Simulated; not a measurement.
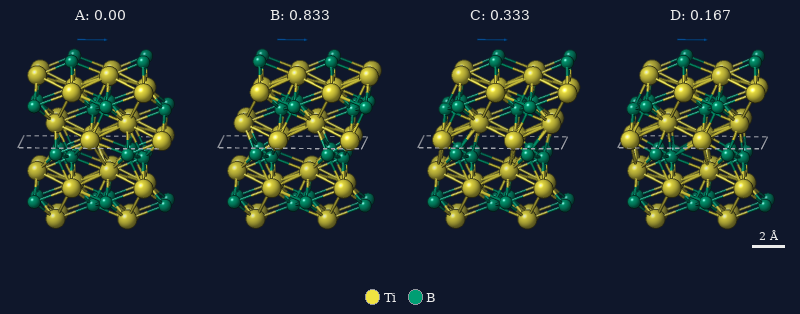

A scan of crystalline TiB (Pnma): the crystal above a cut along the (1 0 0) plane of the conventional cell (between a plane of B below and one of Ti above, 0.90 Å apart) is slid rigidly by fractions of an in-plane lattice vector 4.57 Å long (a generalised stacking fault). One cut stands in each cell, which starts 12.2 Å high; nothing is relaxed, and the dashed outline marks the cut, the arrow on top the direction of slip. The picture is a ball-and-stick view of the layers on both sides of the cut, seen from the side, nearly along the cut plane.

Method: DFT PBE, scalar-relativistic, plane waves, PAW. Set-up: plane-wave cutoff 420 eV; k-point mesh 13 × 9 × 4; occupations gaussian; smearing width 0.15 eV; no spin polarisation. Energies (free energies at the smearing named) are counted from the relaxed crystal.

Rank the frames from lowest to highest energy.

Answer. Lowest first: A (the slip 0.00, 0 mJ/m²), D (the slip 0.167, 3128 mJ/m²), B (the slip 0.833, 4554 mJ/m²), C (the slip 0.333, 16306 mJ/m²). Over the whole scan: the curve starts and ends at zero, since a full lattice vector restores the crystal. Its highest computed point is 16306 mJ/m² at slip 0.333. The points are too sparse to place its extrema closely. Relaxation across the fault would lower the values.

Cost: 4 of the runs behind this (PBE single point; inputs of 16 atoms) took 37 s to 1.7 min of wall time each, on 2 threads of AMD EPYC 7B13 (Zen 3). Launch command: `dft run input.yaml --threads 2 --pin off --max-ram 5120MiB --backend cpu --events-out ev --progress --plain --runs-dir out`. The hosts were shared, and the program was a development build.
